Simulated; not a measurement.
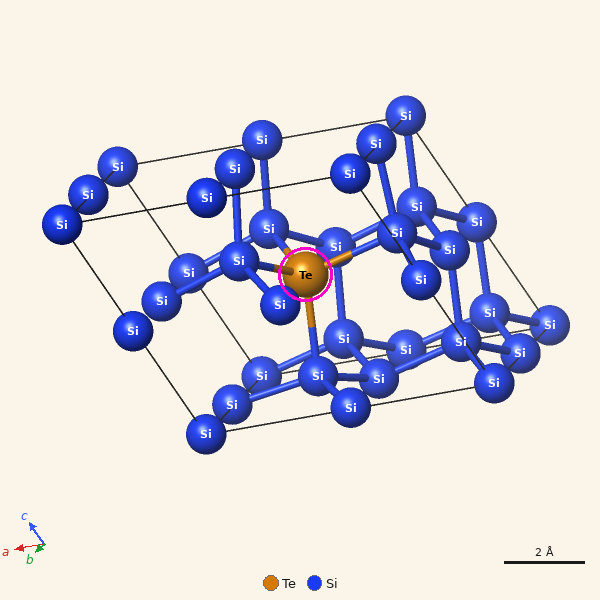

The figure gives a ball-and-stick picture of the atoms, viewed from a general direction. Lines trace the edges of the supercell. The host is Si, in a cell of 16 sites, and the cell carries a charge of +2. A ring marks the defect's site.

Question: Spot the defect.

Answer: Tellurium on a silicon site (a substitutional impurity). It is bonded to four Si in a tetrahedral arrangement at about 2.6 Å.

The atoms were relaxed in the host's cell with DFT PBE, scalar-relativistic, plane waves, PAW.

Timing: the PBE relaxation behind this took 29 s (wall time) on 4 threads of Intel Xeon at 2.1 GHz (Emerald Rapids). Shared machine; development build.
